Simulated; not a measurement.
Consider BiTe.

The calculation's input:

```
crystal:
  lattice:
    - [0.0, 3.235, 3.235]
    - [3.235, 0.0, 3.235]
    - [3.235, 3.235, 0.0]
  atoms:
    - { symbol: Bi, position: [0.0, 0.0, 0.0] }
    - { symbol: Te, position: [0.5, 0.5, 0.5] }
basis:
  ecutwfc: 420
kpoints:
  mp_grid: { grid: [12, 12, 12] }
hamiltonian:
  xc: pbe
scf:
  occupations: { method: gaussian, width: 0.1 }
output:
  forces: true
  stress: true
  eigenvalues: true
  write_density: true
  write_potential: true
  elf: true
  volumetric_format: npy
relax:
  adjacent_minimum: "off"
  f_tol: 0.005
  max_steps: 80
  cell: { stress_tol: 0.05 }
```

Run with:

```sh
dft run input.yaml --threads 2 --pin off --max-ram 6144MiB --backend cpu --events-out ev --progress --plain --runs-dir out
```

Below, planes, directions and counts refer to the conventional cell (a = 6.50 Å, b = 6.50 Å, c = 6.50 Å, α = 90.00°, β = 90.00°, γ = 90.00°).

The fields are those of the relaxed geometry.

Space group Fm-3m; computed without spin polarisation.

All numbers below come from DFT PBE, scalar-relativistic, plane waves, PAW.

> What will maps of the valence pseudo-density and electron localisation function show?

Bi–Te (3.25 Å): ρ is about 0.21 e/Å³ halfway; the ELF peaks at about 0.65 in the valence shell of Te, 1.3 Å from its nucleus, and drops to about 0.35 between the two atoms.

> Does the calculation make it a metal, or give it a gap?

It has no gap at the Fermi level at this level of theory.

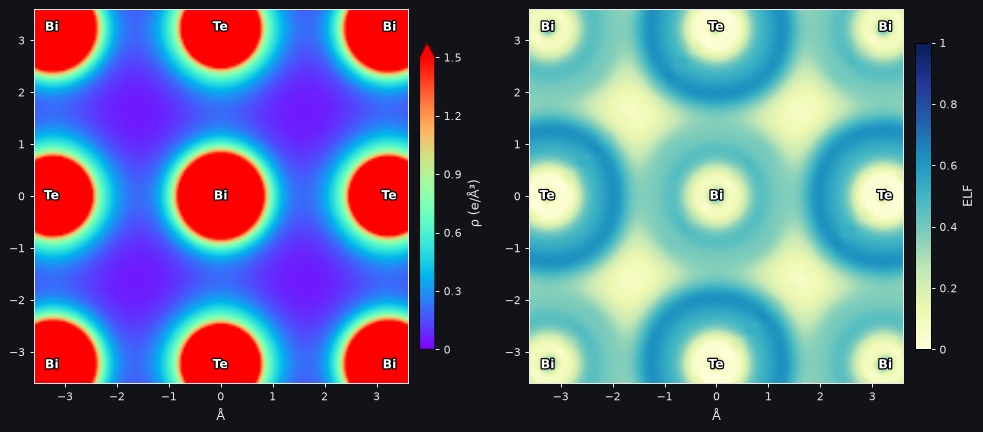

Computed valence pseudo-density and electron localisation function on the (010) plane of the conventional cell, in this order. 

In a PAW calculation such maps are meaningful between the atoms, not at the nuclei.

A run of the PBE cell relaxation behind this (2 atoms in its input) needed 4.2 s of wall time on 2 threads of AMD EPYC 9R45 (Zen 5), with a peak memory of 0.46 GiB. The host was shared, and the program was a development build.
